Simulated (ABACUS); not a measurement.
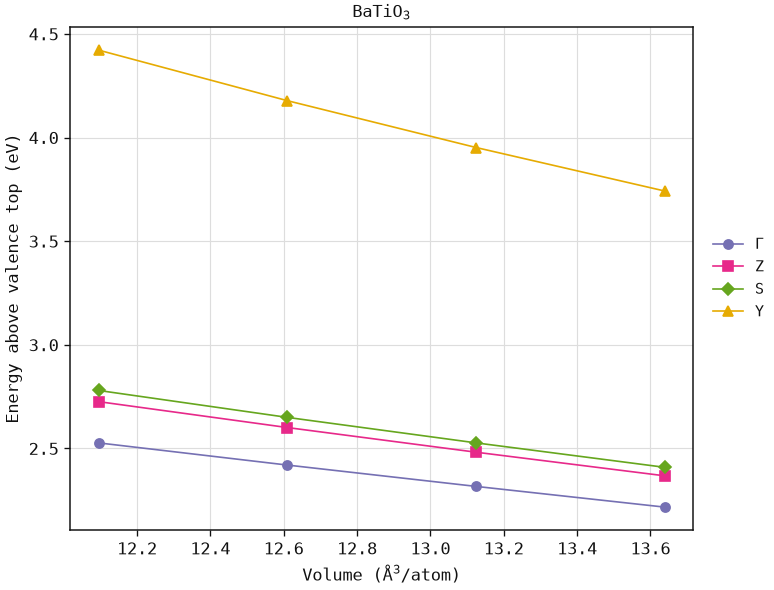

Lowest conduction level at each named k point, counted from the valence-band top at T. In reduced coordinates of the cell that was run, Z is (−0.5, 0, 0), S is (0, 0, −0.5), Y is (0, −0.5, −0.5) and T is (−0.5, −0.5, −0.5).

System: BaTiO₃, space group Amm2, 5 atoms in the primitive cell. The cell is scaled at fixed shape and fractional positions. At 13.12 Å³/atom, a = 4.01 Å, b = 4.04 Å, c = 4.04 Å, α = 89.83°, β = 90.00°, γ = 90.00°. Computed with ABACUS 3.10.1: r2SCAN, SG15 ONCV 1.2 PBE, no spin polarisation, no spin-orbit coupling, 4×4×4 k mesh, 1320 eV cutoff, Fermi-Dirac smearing of 0.05 eV.

How does each level move from 12.10 Å³/atom to 13.64 Å³/atom?

Γ falls by 0.31 eV, Z falls by 0.36 eV, S falls by 0.37 eV and Y falls by 0.68 eV.

Which of these conduction levels is lowest, and does that change?

The lowest is the one at Γ, over the whole range, so among these points the gap stays indirect.

What are the deformation potentials dE/d ln V?

Straight lines against ln V have slopes of −2.6 eV at Γ, −3.0 eV at Z, −3.1 eV at S and −5.7 eV at Y.

The values:
```
       volume  Γ (eV)  Z (eV)  S (eV)  Y (eV)
12.10 Å³/atom    2.53    2.73    2.78    4.42
12.61 Å³/atom    2.42    2.60    2.65    4.18
13.12 Å³/atom    2.32    2.48    2.53    3.95
13.64 Å³/atom    2.22    2.37    2.41    3.74
```

The potentials were made for another functional. LDA, GGA and most meta-GGA functionals understate gaps.

Timing: 4 timed runs behind this (r2SCAN equation of state; inputs of 5 atoms) took 61 to 76 s of wall time each, on 4 MPI ranks of AMD EPYC 7R43 (Zen 3). The hosts were shared, so the times are rough.
